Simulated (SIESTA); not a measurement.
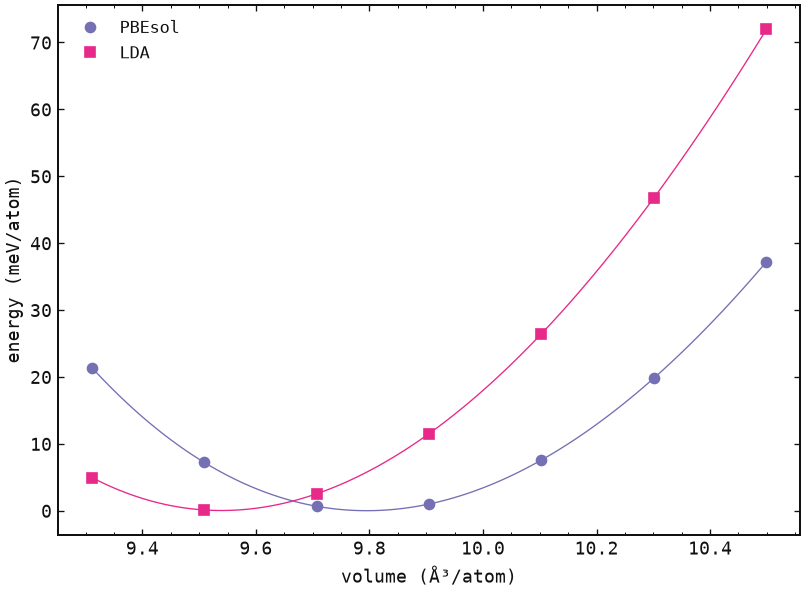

The picture above shows the energy against volume, with one curve for each functional, for HfB₂ (space group P6/mmm).

Calculation (SIESTA 5.4.2): DFT in numerical atomic orbitals with pseudopotentials, no spin polarisation; energies at scaled volumes of the given cell, shape and fractions fixed, counted from the fit's minimum, third-order Birch-Murnaghan fit. All runs: no spin polarisation.

| setting | value |
| --- | --- |
| k mesh | 10×10×8 |
| occupations | Fermi–Dirac |
| smearing width | 0.05 eV |
| potentials | PseudoDojo 0.4 standard, converted to PSML, two zetas on semicore shells |

Question: Order the curves by fitted equilibrium volume, smallest first.

Answer: LDA 9.539, PBEsol 9.795 Å³/atom.

Question: Order the curves by fitted bulk modulus, smallest first.

Answer: PBEsol 263.8, LDA 278.9 GPa.

Limits of the calculation: mulliken charges mean little with such far-reaching orbitals; short basis over semicore shells; the atomic fractions, and in a volume scan the shape, are frozen while scaling, which makes layered, chain and framework solids too stiff.

Wall time of the runs with 3 atoms in the input: LDA single point (7 runs), 2.7 to 3.2 min each; PBEsol single point (7 runs), 4.5 to 5.5 min each; LDA equation of state, 20 min; PBEsol equation of state, 35 min. They ran on one thread of AMD EPYC 7R43 (Zen 3) or Arm Neoverse V1. Each time covers all that its run computed. The hosts were shared, so the times are rough.
